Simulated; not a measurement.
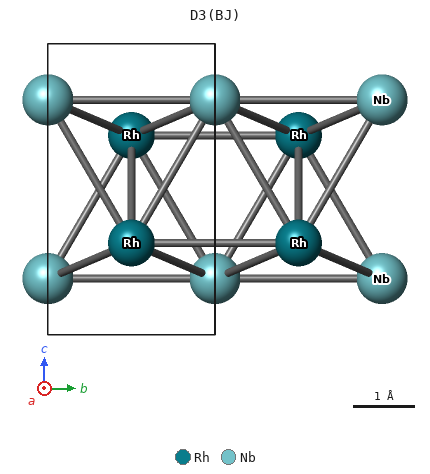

Crystalline NbRh (set up in Pmma), relaxed (cell and atoms) with several dispersion corrections. The picture shows the result with D3(BJ). A ball-and-stick model of the cell of the calculation, repeated 1 × 2 × 1 with one cell outlined, seen along the a axis.

Computed with an electronic-structure code: PBEsol, built-in PAW. Settings: plane-wave cutoff 420 eV; k-point mesh 6 × 9 × 6; occupations fermi-dirac; smearing width 0.05 eV; no spin polarisation; cell and atoms relaxed; force threshold 0.01 eV/Å.

| dispersion correction | volume (Å³/atom) | a (Å) | b (Å) | c (Å) |
| --- | --- | --- | --- | --- |
| D3(BJ) | 14.931 | 4.480 | 2.767 | 4.818 |
| D4 | 15.199 | 4.507 | 2.784 | 4.846 |
| none | ? | ? | ? | ? |
| D3(BJ)-ATM | 15.040 | 4.491 | 2.774 | 4.830 |

Q: One row is withheld. What does the calculation give there?

A: With none the volume is the largest of the series, above D4 (15.199). The calculation gives 15.400 Å³/atom (a = 4.526 Å, b = 2.795 Å, c = 4.869 Å). In order of volume: D3(BJ) < D3(BJ)-ATM < D4 < none; the spread is 3.1 %.

Whether another phase lies lower wasn't checked.

Cost: 4 timed runs behind this (inputs of 4 atoms) took 43 to 49 s of wall time each, on 2 threads of Intel Xeon Platinum 8488C (Sapphire Rapids). For example: PBEsol cell relaxation, 43 s; PBEsol+D4 cell relaxation, 49 s. The times give a sense of scale, and aren't a controlled comparison. The hosts were shared with other jobs. The program was a development build.
